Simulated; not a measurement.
# HfTe₂: geometry relaxation (part 1 of 2)

HfTe₂ (3 atoms in the cell), computed with DFT LDA+D3(BJ), scalar-relativistic, plane waves, PAW, PAW set soft_1, no spin polarisation.

The structure derives from a Materials Project entry. Figures and captions count atoms from 1; the log counts them from 0 in places.

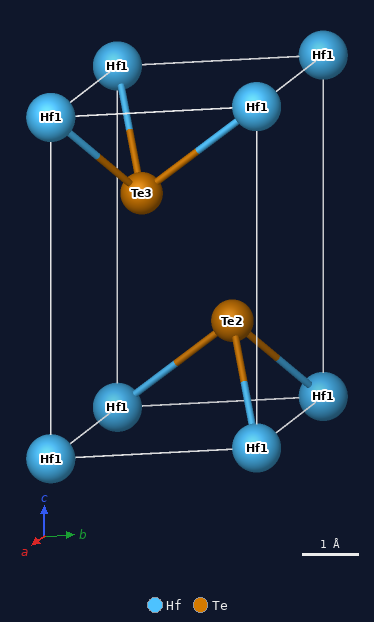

**Figure 1.** The input geometry (ball-and-stick view of the cell of the calculation, seen slightly off an axis; atoms are numbered from 1 in the order of the input). Near neighbours in the crystal (not all of them lie inside the picture): Hf has 6 Te at 2.81 Å; Te has 3 Hf at 2.81 Å.

**Input**
```yaml
crystal:
  lattice:
    - [3.7577050475, 0.0, 0.0]
    - [-1.8788525238, 3.2542680311, 0.0]
    - [0.0, 0.0, 6.3204378846]
  atoms:
    - { symbol: Hf, position: [0.0, 0.0, 0.0] }
    - { symbol: Te, position: [0.3333333333, 0.6666666667, 0.282819352] }
    - { symbol: Te, position: [0.6666666667, 0.3333333333, 0.717180648] }
basis:
  ecutwfc: 420
kpoints:
  mp_grid: { grid: [15, 15, 8] }
hamiltonian:
  xc: lda
  pseudopotentials: { kind: paw, paw: { folder: soft_1 } }
  dispersion: d3bj
scf:
  occupations: { method: gaussian, width: 0.1 }
output:
  forces: true
  stress: true
  eigenvalues: true
  write_density: true
  write_potential: true
  elf: true
  volumetric_format: npy
relax:
  adjacent_minimum: "off"
  f_tol: 0.005
  max_steps: 80
  cell: { stress_tol: 0.05 }
```

Machine: 4 threads of Arm Neoverse N1, 98 GiB of memory available, shared host.

Command:
```bash
dft run input.yaml --threads 4 --pin off --max-ram 8192MiB --backend cpu --events-out ev --progress --plain --runs-dir out
```

**The program's output**
```
Warning: [file] the record states the generating functional pbe (its physics header spells it `PBE`), which answers neither for hamiltonian.xc's functional nor for the lda family's — results may be inconsistent (PPs are generated against a specific XC)
Warning: [file] the record states the generating functional pbe (its physics header spells it `PBE`), which answers neither for hamiltonian.xc's functional nor for the lda family's — results may be inconsistent (PPs are generated against a specific XC)
Warning: the engine holds no damping parameters fitted to this dispersion correction and functional, so the run takes those fitted to pbe (hamiltonian.dispersion, under Limitations)
Engine: dft, aarch64-unknown-linux-gnu
Pseudopotentials: kind: paw
Pseudopotential: Hf, paw, valence charge 26, recommended cutoff 420 eV (normal), [file]
Pseudopotential: Te, paw, valence charge 16, recommended cutoff 420 eV (normal), [file]
Functional definition: SPW92
  exchange = slater_x
  correlation = pw_c
Crystal: 3 atoms, lattice volume = 77.290 Å³
Basis set: ecut = 420 eV, 1533 PW (Γ)
Bands: 35, of which v1, the nominal top of the filled ones, is band 29 counted from 1 (28 counted from 0)
Symmetry: 12 space group operations
Space group: P-3m1 (ITA 164), of the structure as read, at distance tolerance 4.3e-5 Å
k-points: 192 of 1800
Non-local potential: Hf, projectors of the file, l = 0: 3, l = 1: 2, l = 2: 2, l = 3: 3
Non-local potential: Te, projectors of the file, l = 0: 2, l = 1: 2, l = 2: 2, l = 3: 1
PAW form: soft (Blöchl's): semilocal exchange-correlation on the pseudo side does not see the compensation charge
PAW frozen core: Hf, regenerated for the run's functional, and the local potential with it (the file was generated under x = pbe(κ = 0.804, μ = 0.2195149727645171), c = pbe(β = 0.06672455060314922))
PAW frozen core: Te, regenerated for the run's functional, and the local potential with it (the file was generated under x = pbe(κ = 0.804, μ = 0.2195149727645171), c = pbe(β = 0.06672455060314922))
PAW one-centre angular grid: Hf, 590 points (default); XC on 64 Gauss nodes
PAW one-centre angular grid: Te, 590 points (default); XC on 64 Gauss nodes
Initial density: superposition of atomic densities (chi_scale 0.1, normalization cell, long waves kept (reshape's long-wave potential 0.07 eV rms))
Initial wavefunctions: pseudopotential atomic-orbital guess
Functional: x = slater, c = lda
SCF iter   1: F=—  HF=-29142.062529 eV  |F-HF|=—  |Δ(HF+E_count)|=         —  Δρ=1.11e-1  dr2=4.43e1  ethr=3.10e-3  ⟨swp⟩=6.1  Hψ=26581  notcnv=0
preconditioner: auto → Kerker (q_TF=auto, 2.601 Å⁻¹)  [metal: Δε(μ)=0.001 eV  Ē_g=13.299 eV  σ=0.100 eV  W_gap=0.01  n_scr=22 (ndim 8)  ℏωp=23.1 eV  f_vac=0.002  D(μ)=0.80/eV (n_scr^D=2)]
SCF iter   2: F=—  HF=-29138.324133 eV  |F-HF|=—  |Δ(HF+E_count)|=    3.74e0  Δρ=6.12e-2  dr2=1.62e1  ethr=3.10e-3  ⟨swp⟩=3.1  Hψ=13186  notcnv=0  defer=209
SCF iter   3: F=—  HF=-29136.587140 eV  |F-HF|=—  |Δ(HF+E_count)|=    1.74e0  Δρ=2.12e-2  dr2=1.50e0  ethr=3.10e-3  ⟨swp⟩=3.7  Hψ=13294  notcnv=0  defer=212
SCF iter   4: F=—  HF=-29136.018193 eV  |F-HF|=—  |Δ(HF+E_count)|=   5.69e-1  Δρ=1.13e-2  dr2=3.11e-1  ethr=2.59e-3  ⟨swp⟩=2.6  Hψ=14651  notcnv=0  defer=226
SCF iter   5: F=—  HF=-29135.965506 eV  |F-HF|=—  |Δ(HF+E_count)|=   5.27e-2  Δρ=4.33e-3  dr2=2.58e-2  ethr=5.37e-4  ⟨swp⟩=2.8  Hψ=8773  notcnv=0  defer=227
SCF iter   6: F=—  HF=-29135.960170 eV  |F-HF|=—  |Δ(HF+E_count)|=   5.34e-3  Δρ=1.69e-3  dr2=4.66e-3  ethr=4.45e-5  ⟨swp⟩=2.7  Hψ=10943  notcnv=0  defer=225
SCF iter   7: F=—  HF=-29135.959159 eV  |F-HF|=—  |Δ(HF+E_count)|=   1.01e-3  Δρ=5.01e-4  dr2=3.80e-4  ethr=8.03e-6  ⟨swp⟩=2.0  Hψ=8016  notcnv=0  defer=225
SCF iter   8: F=—  HF=-29135.959040 eV  |F-HF|=—  |Δ(HF+E_count)|=   1.20e-4  Δρ=1.48e-4  dr2=2.26e-5  ethr=6.55e-7  ⟨swp⟩=2.0  Hψ=9884  notcnv=0  defer=225
SCF iter   9: F=—  HF=-29135.959031 eV  |F-HF|=—  |Δ(HF+E_count)|=   9.22e-6  Δρ=7.15e-5  dr2=6.66e-6  ethr=3.89e-8  ⟨swp⟩=2.0  Hψ=12146  notcnv=0  defer=225
SCF iter  10: F=—  HF=-29135.959029 eV  |F-HF|=—  |Δ(HF+E_count)|=   1.52e-6  Δρ=1.33e-5  dr2=2.09e-7  ethr=1.15e-8  ⟨swp⟩=2.9  Hψ=11817  notcnv=0  defer=225
SCF iter  11: F=-29135.959029 eV  HF=-29135.959029 eV  |F-HF|=1.51e-8  |Δ(HF+E_count)|=   7.12e-9  Δρ=5.35e-6  dr2=2.23e-8  ethr=1.72e-10  ⟨swp⟩=17.1  Hψ=54641  notcnv=0
SCF 1 converged in 11 iterations: F = -29135.959029 eV  dr2 = 2.23e-8
  greatest PAW one-centre occupation: 0.999 electrons in one spin orbital (limit 2), on the Te atom at site 2 (counted from 0), in its partial waves of l = 2
relax step   1: F+E_penalty+E_count = -29135.95902912 eV  Δ(F+E_penalty+E_count) = +0.000e0 eV  max|allowed force component| = 1.056e-2 eV/Å  Δτ_max = 0.0000 Å  P = -0.053 GPa  Ω = 77.290 Å³  (11 SCF iters, dr2 threshold 1.00e-7 eV, accepted)
Crystal: 3 atoms, lattice volume = 76.990 Å³
Initial density: handed on by an earlier stage of this run
Initial wavefunctions: those handed on with the density
iter 1 solved again at ethr=4.17e-6 eV; its pass at ethr=3.10e-3 eV (dr2=2.42e-3 eV) is discarded
SCF iter   1: F=—  HF=-29135.959549 eV  |F-HF|=—  |Δ(HF+E_count)|=         —  Δρ=8.06e-4  dr2=2.67e-3  ethr=4.17e-6  ⟨swp⟩=2.0  Hψ=31398  notcnv=0
preconditioner: auto → LDOS  [metal: Δε(μ)=0.041 eV  Ē_g=11.731 eV  σ=0.100 eV  W_gap=0.22  n_scr=22 (ndim 8)  ℏωp=23.2 eV  f_vac=0.011  D(μ)=1.01/eV (n_scr^D=2)  β→1.0]
SCF iter   2: F=—  HF=-29135.959775 eV  |F-HF|=—  |Δ(HF+E_count)|=   2.26e-4  Δρ=9.74e-4  dr2=3.86e-3  ethr=4.17e-6  ⟨swp⟩=2.2  Hψ=12147  notcnv=0
SCF iter   3: F=—  HF=-29135.959172 eV  |F-HF|=—  |Δ(HF+E_count)|=   6.02e-4  Δρ=2.62e-4  dr2=2.64e-4  ethr=4.17e-6  ⟨swp⟩=2.0  Hψ=7657  notcnv=0
SCF iter   4: F=—  HF=-29135.959130 eV  |F-HF|=—  |Δ(HF+E_count)|=   4.24e-5  Δρ=2.96e-5  dr2=3.81e-7  ethr=4.55e-7  ⟨swp⟩=2.0  Hψ=7731  notcnv=0
SCF iter   5: F=—  HF=-29135.959131 eV  |F-HF|=—  |Δ(HF+E_count)|=   7.13e-7  Δρ=1.23e-5  dr2=7.41e-8  ethr=5.57e-11  ⟨swp⟩=11.8  Hψ=63913  notcnv=0
SCF iter   6: F=-29135.959131 eV  HF=-29135.959131 eV  |F-HF|=3.35e-9  |Δ(HF+E_count)|=   5.01e-8  Δρ=5.33e-6  dr2=8.53e-9  ethr=5.57e-11  ⟨swp⟩=8.9  Hψ=44990  notcnv=0
SCF 2 converged in 6 iterations: F = -29135.959131 eV  dr2 = 8.53e-9
relax step   2: F+E_penalty+E_count = -29135.95913069 eV  Δ(F+E_penalty+E_count) = -1.016e-4 eV  max|allowed force component| = 2.615e-2 eV/Å  Δτ_max = 0.0050 Å  P = +0.002 GPa  Ω = 76.990 Å³  energy of the carried Pulay correction = +1.000e-4 eV  (6 SCF iters, dr2 threshold 3.23e-8 eV, accepted)
Crystal: 3 atoms, lattice volume = 77.118 Å³
iter 1 solved again at ethr=7.96e-7 eV; its pass at ethr=3.10e-3 eV (dr2=4.61e-4 eV) is discarded
SCF iter   1: F=—  HF=-29135.959284 eV  |F-HF|=—  |Δ(HF+E_count)|=         —  Δρ=3.63e-4  dr2=5.09e-4  ethr=7.96e-7  ⟨swp⟩=3.2  Hψ=30810  notcnv=0
preconditioner: auto → LDOS  [metal: Δε(μ)=0.011 eV  Ē_g=11.723 eV  σ=0.100 eV  W_gap=0.06  n_scr=22 (ndim 8)  ℏωp=23.2 eV  f_vac=0.012  D(μ)=1.02/eV (n_scr^D=2)  β→1.0]
SCF iter   2: F=—  HF=-29135.959343 eV  |F-HF|=—  |Δ(HF+E_count)|=   5.98e-5  Δρ=4.61e-4  dr2=8.08e-4  ethr=7.96e-7  ⟨swp⟩=2.3  Hψ=12175  notcnv=0
SCF iter   3: F=—  HF=-29135.959216 eV  |F-HF|=—  |Δ(HF+E_count)|=   1.28e-4  Δρ=1.34e-4  dr2=6.43e-5  ethr=7.96e-7  ⟨swp⟩=2.0  Hψ=7688  notcnv=0
SCF iter   4: F=—  HF=-29135.959206 eV  |F-HF|=—  |Δ(HF+E_count)|=   1.01e-5  Δρ=1.39e-5  dr2=8.53e-8  ethr=1.11e-7  ⟨swp⟩=2.0  Hψ=7739  notcnv=0
SCF iter   5: F=—  HF=-29135.959201 eV  |F-HF|=—  |Δ(HF+E_count)|=   5.18e-6  Δρ=6.23e-6  dr2=1.60e-8  ethr=7.37e-11  ⟨swp⟩=11.2  Hψ=53722  notcnv=0
SCF iter   6: F=-29135.959200 eV  HF=-29135.959200 eV  |F-HF|=1.14e-9  |Δ(HF+E_count)|=   6.96e-9  Δρ=2.83e-6  dr2=2.27e-9  ethr=2.77e-11  ⟨swp⟩=6.0  Hψ=42257  notcnv=0
SCF 3 converged in 6 iterations: F = -29135.959200 eV  dr2 = 2.27e-9
relax step   3: F+E_penalty+E_count = -29135.95920050 eV  Δ(F+E_penalty+E_count) = -6.981e-5 eV  max|allowed force component| = 4.711e-3 eV/Å  Δτ_max = 0.0034 Å  P = +0.029 GPa  Ω = 77.118 Å³  energy of the carried Pulay correction = +5.729e-5 eV  (6 SCF iters, dr2 threshold 4.27e-8 eV, accepted)
Initial wavefunctions: pseudopotential atomic-orbital guess (no wavefunctions were taken with the density)
iter 1 solved again at ethr=4.19e-7 eV; its pass at ethr=3.10e-3 eV (dr2=2.43e-4 eV) is discarded
SCF iter   1: F=—  HF=-29135.959143 eV  |F-HF|=—  |Δ(HF+E_count)|=         —  Δρ=4.27e-6  dr2=3.38e-9  ethr=4.19e-7  ⟨swp⟩=3.0  Hψ=44690  notcnv=0
eigensolver tolerance schedule: the retry pair's looser diagonalisation over-reported the residual by 71826.56 of it (diagonalisation noise at an unbounded share of the residual, at the tolerance the schedule requests for it); recorded, not acted on — ethr = c·dr2/N_el stays at c = 1.0e-1
preconditioner: auto → LDOS  [metal: Δε(μ)=0.011 eV  Ē_g=11.725 eV  σ=0.100 eV  W_gap=0.06  n_scr=22 (ndim 8)  ℏωp=23.2 eV  f_vac=0.012  D(μ)=1.02/eV (n_scr^D=2)  β→1.0]
SCF iter   2: F=—  HF=-29135.959142 eV  |F-HF|=—  |Δ(HF+E_count)|=   8.62e-7  Δρ=3.16e-6  dr2=6.08e-9  ethr=5.83e-12  ⟨swp⟩=3.7  Hψ=18289  notcnv=0
SCF iter   3: F=—  HF=-29135.959142 eV  |F-HF|=—  |Δ(HF+E_count)|=   8.33e-9  Δρ=9.81e-7  dr2=8.55e-10  ethr=5.83e-12  ⟨swp⟩=2.3  Hψ=12442  notcnv=0
SCF iter   4: F=—  HF=-29135.959142 eV  |F-HF|=—  |Δ(HF+E_count)|=  5.06e-10  Δρ=1.81e-7  dr2=5.41e-11  ethr=1.47e-12  ⟨swp⟩=2.0  Hψ=12290  notcnv=0
SCF iter   5: F=-29135.959142 eV  HF=-29135.959142 eV  |F-HF|=7.28e-12  |Δ(HF+E_count)|=  1.09e-11  Δρ=5.63e-8  dr2=6.29e-12  ethr=1.00e-12  ⟨swp⟩=7.0  Hψ=35815  notcnv=0
SCF 4 converged in 5 iterations: F = -29135.959142 eV  dr2 = 6.29e-12
relax step   4: F+E_penalty+E_count = -29135.95914215 eV  Δ(F+E_penalty+E_count) = +5.834e-5 eV  max|allowed force component| = 4.729e-3 eV/Å  Δτ_max = 0.0000 Å  P = +0.029 GPa  Ω = 77.118 Å³  stress off target by 3.33e-2 GPa  SCF on the basis re-selected at this cell (its energy is not comparable with the rows above)  (5 SCF iters)
```

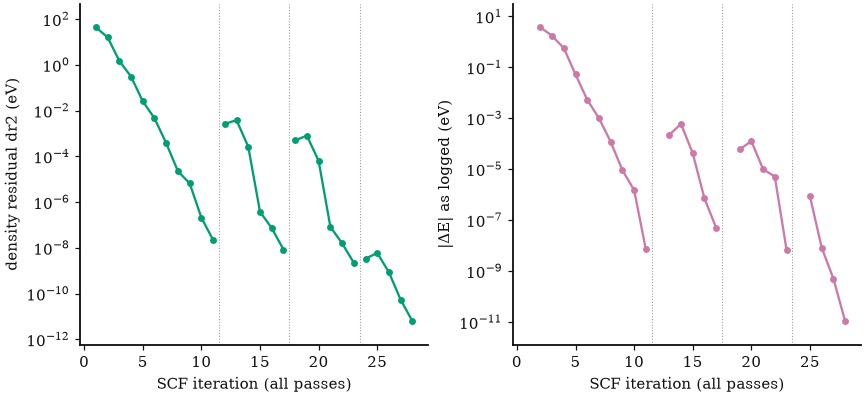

**Figure 2.** Convergence of the self-consistent field: density residual dr2 and size of the energy change against the SCF iteration. The dotted lines part the SCF passes of the relaxation: geometry steps, rejected trials and re-solves on a re-selected basis. The passes take 11, 6, 6 and 5 iterations.

Timing: the LDA+D3(BJ) cell relaxation behind this (3 atoms in its input) took 66 s (wall time) on 4 threads of Arm Neoverse N1. The machine was shared, and the program was a development build.
